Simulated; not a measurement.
Consider this structure.

Space group Cmcm (No. 63). a = 2.579 Å, b = 4.302 Å, c = 3.868 Å, α = 90.00°, β = 90.00°, γ = 90.00°
| atom | site | symmetry | x | y | z |
| --- | --- | --- | --- | --- | --- |
| Co | 4c | m2m | 0.5000 | 0.1720 | 0.2500 |

Characterise the structure given above.

Answer. The element is cobalt. The structure has Cmcm (No. 63) symmetry and a base-centred orthorhombic lattice. The cell holds four atoms. About every Co there are twelve Co in a distorted anticuboctahedral arrangement at 2.42 to 2.58 Å. The bonds build a three-dimensional framework.

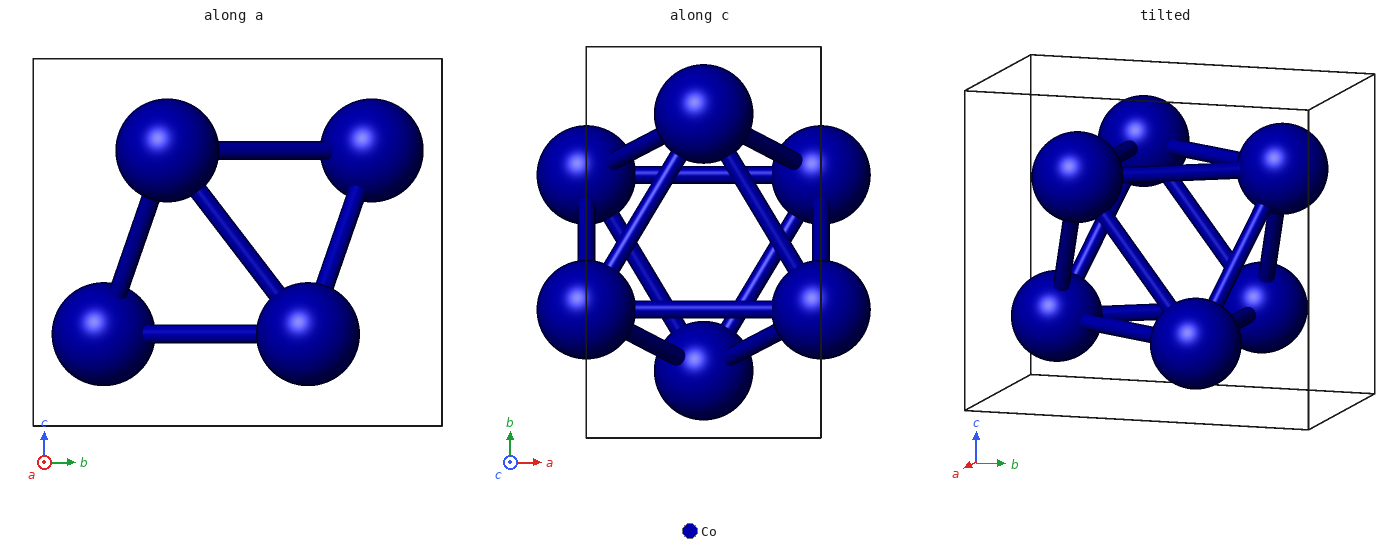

This ball-and-stick model is shown along the a axis, along the c axis and slightly off an axis. The conventional unit cell is outlined; an atom on or near a face, edge or corner is repeated at each equivalent position. Colours: cobalt blue.

The cell started as a structure based on an entry of the Materials Project. The cell was then strained or its atoms displaced on purpose. A calculation with the program used it as input.

Timing: the PBE single point behind this (6 atoms in its input) took 23 s (wall time) on 8 threads of Arm Neoverse V2, with a peak memory of 1.5 GiB. The host was shared, so the time is rough. The program was a development build.
